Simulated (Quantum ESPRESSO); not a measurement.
# Mo (Im-3m) in Quantum ESPRESSO: convergence with wavefunction cutoff

Aim: find how far wavefunction cutoff must go before the results for Mo settle, at PBE. This setting moves, with any that are tied to it; all else stays.

Program: Quantum ESPRESSO 7.5. These are calculated values, not measurements. Logs are shortened: lines on timing, memory, paths and dates and some standing lists are left out, and cuts for length are marked.

## 1. The structure

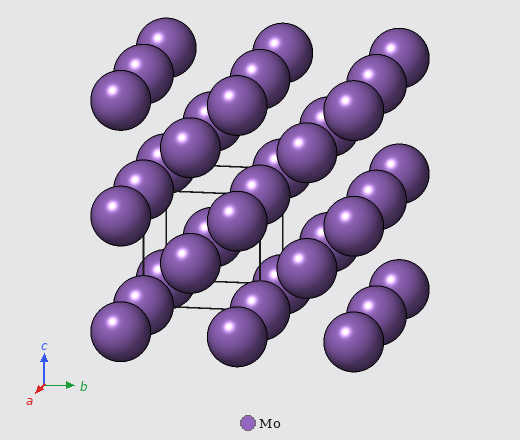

The structure, seen slightly off an axis (molybdenum purple).

## 2. With wavefunction cutoff 24 Ry

File pw.in:

```
&CONTROL
  calculation = 'scf'
  prefix = 'pwscf'
  outdir = './tmp'
  pseudo_dir = './pseudo'
  tprnfor = .true.
  tstress = .true.
  disk_io = 'nowf'
/
&SYSTEM
  ibrav = 0
  nat = 1
  ntyp = 1
  ecutwfc = 24
  nbnd = 13
  occupations = 'smearing'
  smearing = 'mp'
  degauss = 0.00999582
/
&ELECTRONS
  conv_thr = 2d-10
  electron_maxstep = 120
  mixing_beta = 0.5
/
ATOMIC_SPECIES
Mo    95.9500 Mo_ONCV_PBE-1.0.oncvpsp.upf
CELL_PARAMETERS angstrom
  -1.5838089719    1.5838089719    1.5838089719
   1.5838089719   -1.5838089719    1.5838089719
   1.5838089719    1.5838089719   -1.5838089719
ATOMIC_POSITIONS crystal
Mo     0.0000000000    0.0000000000    0.0000000000
K_POINTS automatic
12 12 12 0 0 0
```

Potentials or basis: SSSP 1.3 efficiency PBE.

Started as:

```
OMP_NUM_THREADS=1 pw.x -in pw.in > pw.out
```

It took 3.2 s on 1 thread of Arm Neoverse V1, shared host; peak memory 0.05 GiB.

What came out:

```yaml
Free_energy: -1865.4622 eV
Pressure: -36.1 GPa
Band_gap_on_the_k_mesh: none (metal or under the smearing width)
```

## 3. With wavefunction cutoff 30 Ry

pw.in, as its differences from that of step 2:

```diff
@@ -13,3 +13,3 @@
   ntyp = 1
-  ecutwfc = 24
+  ecutwfc = 30
   nbnd = 13
```

Potentials or basis: SSSP 1.3 efficiency PBE.

Started as:

```
OMP_NUM_THREADS=1 pw.x -in pw.in > pw.out
```

Run time: 2.8 s. Hardware: 1 thread of Arm Neoverse V1, shared host; peak memory 0.05 GiB.

What came out:

| Quantity | Value |
| --- | --- |
| Free energy | -1865.9452 eV |
| Pressure | -5.2 GPa |
| Band gap on the k mesh | none (metal or under the smearing width) |

## 4. With wavefunction cutoff 36 Ry

pw.in, as its differences from that of step 3:

```diff
@@ -13,3 +13,3 @@
   ntyp = 1
-  ecutwfc = 30
+  ecutwfc = 36
   nbnd = 13
```

Started as:

```
OMP_NUM_THREADS=1 pw.x -in pw.in > pw.out
```

Run time: 3.1 s. Hardware: 1 thread of Arm Neoverse V1, shared host; peak memory 0.05 GiB.

What came out:

* Free energy: -1865.9748 eV
* Pressure: -2.1 GPa
* Band gap on the k mesh: none (metal or under the smearing width)

## 5. With wavefunction cutoff 42 Ry

pw.in, as its differences from that of step 4:

```diff
@@ -13,3 +13,3 @@
   ntyp = 1
-  ecutwfc = 36
+  ecutwfc = 42
   nbnd = 13
```

Started as:

```
OMP_NUM_THREADS=1 pw.x -in pw.in > pw.out
```

Run time: 7 s. Hardware: 1 thread of Arm Neoverse V1, shared host; peak memory 0.05 GiB.

Results:

| Property | Result |
| --- | --- |
| Free energy | -1865.9757 eV |
| Pressure | -2.0 GPa |
| Band gap on the k mesh | none (metal or under the smearing width) |

## 6. With wavefunction cutoff 48 Ry

pw.in, as its differences from that of step 5:

```diff
@@ -13,3 +13,3 @@
   ntyp = 1
-  ecutwfc = 42
+  ecutwfc = 48
   nbnd = 13
```

Potentials or basis: SSSP 1.3 efficiency PBE.

Started as:

```
OMP_NUM_THREADS=1 pw.x -in pw.in > pw.out
```

Wall time 7.6 s (1 thread of Arm Neoverse V1, shared host); peak memory 0.05 GiB.

Results (log left out):

- Free energy: -1865.9761 eV
- Pressure: -2.0 GPa
- Band gap on the k mesh: none (metal or under the smearing width)

## 7. With wavefunction cutoff 54 Ry

pw.in, as its differences from that of step 6:

```diff
@@ -13,3 +13,3 @@
   ntyp = 1
-  ecutwfc = 48
+  ecutwfc = 54
   nbnd = 13
```

Started as:

```
OMP_NUM_THREADS=1 pw.x -in pw.in > pw.out
```

Run time: 7.4 s. Hardware: 1 thread of Arm Neoverse V1, shared host; peak memory 0.05 GiB.

The run converged. Its results:

```
Free energy            : -1865.9768 eV
Pressure               : -2.0 GPa
Band gap on the k mesh : none (metal or under the smearing width)
```

## 8. With wavefunction cutoff 60 Ry

pw.in, as its differences from that of step 7:

```diff
@@ -13,3 +13,3 @@
   ntyp = 1
-  ecutwfc = 54
+  ecutwfc = 60
   nbnd = 13
```

Started as:

```
OMP_NUM_THREADS=1 pw.x -in pw.in > pw.out
```

Wall time 7.8 s (1 thread of Arm Neoverse V1, shared host); peak memory 0.05 GiB.

It converged, with:

- Free energy: -1865.9780 eV
- Pressure: -2.1 GPa
- Band gap on the k mesh: none (metal or under the smearing width)

## 9. With wavefunction cutoff 72 Ry

pw.in, as its differences from that of step 8:

```diff
@@ -13,3 +13,3 @@
   ntyp = 1
-  ecutwfc = 60
+  ecutwfc = 72
   nbnd = 13
```

Potentials or basis: SSSP 1.3 efficiency PBE.

Started as:

```
OMP_NUM_THREADS=1 pw.x -in pw.in > pw.out
```

It took 13 s on 1 thread of Arm Neoverse V1, shared host; peak memory 0.05 GiB.

The run converged. Its results:

```
Free energy            : -1865.9790 eV
Pressure               : -2.0 GPa
Band gap on the k mesh : none (metal or under the smearing width)
```

## 10. With wavefunction cutoff 90 Ry

pw.in, as its differences from that of step 9:

```diff
@@ -13,3 +13,3 @@
   ntyp = 1
-  ecutwfc = 72
+  ecutwfc = 90
   nbnd = 13
```

Potentials or basis: SSSP 1.3 efficiency PBE.

Started as:

```
OMP_NUM_THREADS=1 pw.x -in pw.in > pw.out
```

pw.out:

```text
This program is part of the open-source Quantum ESPRESSO suite
     for quantum simulation of materials; please cite
         "P. Giannozzi et al., J. Phys.:Condens. Matter 21 395502 (2009);
         "P. Giannozzi et al., J. Phys.:Condens. Matter 29 465901 (2017);
         "P. Giannozzi et al., J. Chem. Phys. 152 154105 (2020);
     in publications or presentations arising from this work. More details at

     Message from routine setup:
     using ibrav=0 with symmetry is DISCOURAGED, use correct ibrav instead

     G-vector sticks info
     --------------------
     sticks:   dense  smooth     PW     G-vecs:    dense   smooth      PW
     Sum         727     727    261                12479    12479    2587

     Using Slab Decomposition

     bravais-lattice index     =            0
     lattice parameter (alat)  =       5.1840  a.u.
     unit-cell volume          =     107.2420 (a.u.)^3
     number of atoms/cell      =            1
     number of atomic types    =            1
     number of electrons       =        14.00
     number of Kohn-Sham states=           13
     kinetic-energy cutoff     =      90.0000  Ry
     charge density cutoff     =     360.0000  Ry
     scf convergence threshold =      2.0E-10
     mixing beta               =       0.5000
     number of iterations used =            8  plain     mixing
     Exchange-correlation= PBE
                           (   1   4   3   4   0   0   0)

     celldm(1)=   5.183968  celldm(2)=   0.000000  celldm(3)=   0.000000
     celldm(4)=   0.000000  celldm(5)=   0.000000  celldm(6)=   0.000000

     crystal axes: (cart. coord. in units of alat)
               a(1) = (  -0.577350   0.577350   0.577350 )
               a(2) = (   0.577350  -0.577350   0.577350 )
               a(3) = (   0.577350   0.577350  -0.577350 )

     reciprocal axes: (cart. coord. in units 2 pi/alat)
               b(1) = ( -0.000000  0.866025  0.866025 )
               b(2) = (  0.866025 -0.000000  0.866025 )
               b(3) = (  0.866025  0.866025  0.000000 )

     PseudoPot. # 1 for Mo read from file:
     Mo_ONCV_PBE-1.0.oncvpsp.upf
     Pseudo is Norm-conserving, Zval = 14.0
     Generated using ONCVPSP code by D. R. Hamann
     Using radial grid of 1526 points,  6 beta functions with:
                l(1) =   0
                l(2) =   0
                l(3) =   1
                l(4) =   1
                l(5) =   2
                l(6) =   2

     atomic species   valence    mass     pseudopotential
     Mo               14.00    95.95000     Mo( 1.00)

     48 Sym. Ops., with inversion, found

   Cartesian axes

     site n.     atom                  positions (alat units)
         1        Mo     tau(   1) = (   0.0000000   0.0000000   0.0000000  )

     number of k points=    72  Methfessel-Paxton smearing, width (Ry)=  0.0100
                       cart. coord. in units 2pi/alat
        k(    1) = (   0.0000000   0.0000000   0.0000000), wk =   0.0011574
        k(    2) = (   0.0721688   0.0721688   0.0000000), wk =   0.0138889
        k(    3) = (   0.1443376   0.1443376   0.0000000), wk =   0.0138889
        k(    4) = (   0.2165064   0.2165064   0.0000000), wk =   0.0138889
        k(    5) = (   0.2886751   0.2886751   0.0000000), wk =   0.0138889
        k(    6) = (   0.3608439   0.3608439   0.0000000), wk =   0.0138889
[... 64 lines left out ...]
        k(   71) = (  -0.8660254  -0.0721688  -0.0721688), wk =   0.0138889
        k(   72) = (  -0.8660254  -0.8660254  -0.8660254), wk =   0.0011574

     Dense  grid:    12479 G-vectors     FFT dimensions: (  32,  32,  32)

     Initial potential from superposition of free atoms

     starting charge      13.9990, renormalised to      14.0000
     Starting wfcs are   10 randomized atomic wfcs +    3 random wfcs

     Self-consistent Calculation

     iteration #  1     ecut=    90.00 Ry     beta= 0.50
     Davidson diagonalization with overlap
     ethr =  1.00E-02,  avg # of iterations =  3.4

     Threshold (ethr) on eigenvalues was too large:
     Diagonalizing with lowered threshold

     Davidson diagonalization with overlap
     ethr =  2.54E-04,  avg # of iterations =  1.4

     total energy              =    -137.14193555 Ry
     estimated scf accuracy    <       0.03663725 Ry
[... 43 lines left out ...]
     iteration #  8     ecut=    90.00 Ry     beta= 0.50
     Davidson diagonalization with overlap
     ethr =  1.53E-11,  avg # of iterations =  2.0

     End of self-consistent calculation

          k = 0.0000 0.0000 0.0000 (  1505 PWs)   bands (ev):

   -40.4039 -13.7150 -13.7150 -13.7150  13.6895  19.5321  19.5321  19.5321
    22.4962  22.4962  35.9461  35.9461  35.9461
[... 353 lines left out ...]
   -39.9820 -14.6330 -14.6330 -14.6330  15.5441  15.5441  24.7459  24.7459
    24.7459  29.8665  29.8665  29.8665  40.2074

     the Fermi energy is    20.8251 ev

!    total energy              =    -137.14692993 Ry
     estimated scf accuracy    <          6.1E-12 Ry
     smearing contrib. (-TS)   =      -0.00002469 Ry
     internal energy E=F+TS    =    -137.14690524 Ry

     The total energy is F=E-TS. E is the sum of the following terms:
     one-electron contribution =     -20.83651390 Ry
     hartree contribution      =      18.48309637 Ry
     xc contribution           =     -15.63243660 Ry
     ewald contribution        =    -119.16105111 Ry

     convergence has been achieved in   8 iterations

     Forces acting on atoms (cartesian axes, Ry/au):

     atom    1 type  1   force =     0.00000000    0.00000000    0.00000000

     Total force =     0.000000     Total SCF correction =     0.000000

     Computing stress (Cartesian axis) and pressure

          total   stress  (Ry/bohr**3)                   (kbar)     P=      -20.10
  -0.00013667   0.00000000   0.00000000          -20.10        0.00        0.00
   0.00000000  -0.00013667   0.00000000            0.00      -20.10        0.00
   0.00000000   0.00000000  -0.00013667            0.00        0.00      -20.10

=------------------------------------------------------------------------------=
   JOB DONE.
=------------------------------------------------------------------------------=
```

It took 13 s on 1 thread of Arm Neoverse V1, shared host; peak memory 0.06 GiB.

What came out:

```
Free energy            : -1865.9790 eV
Pressure               : -2.0 GPa
Band gap on the k mesh : none (metal or under the smearing width)
```

## 11. The series at a glance

```csv
wavefunction cutoff,"energy less the tightest run, at zero smearing (meV/atom)",pressure (GPa),SCF cycles,CPU time (s),peak memory (GiB)
24 Ry,516.82,-36.14,7,3.2,0.05
30 Ry,33.82,-5.16,8,2.8,0.05
36 Ry,4.25,-2.07,8,3.1,0.05
42 Ry,3.36,-1.97,8,7,0.05
48 Ry,2.99,-1.99,8,7.6,0.05
54 Ry,2.27,-2.05,8,7.4,0.05
60 Ry,1.05,-2.07,8,7.7,0.05
72 Ry,0.06,-2.02,8,13,0.05
90 Ry,0.00,-2.01,8,13,0.06
```

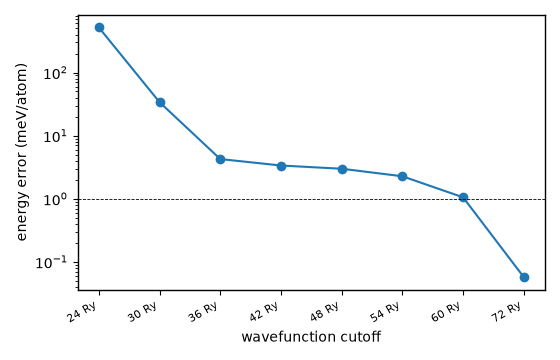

Size of the energy error against the tightest run, which is left out; errors under 0.01 meV/atom are drawn at 0.01, and the dashed line marks 1 meV/atom.

Against the tightest run, the energy stays within 1 meV/atom from 72 Ry on; the pressure stays within 0.1 GPa from 36 Ry on. The tightest run that finished is the yardstick and may itself not be fully converged.
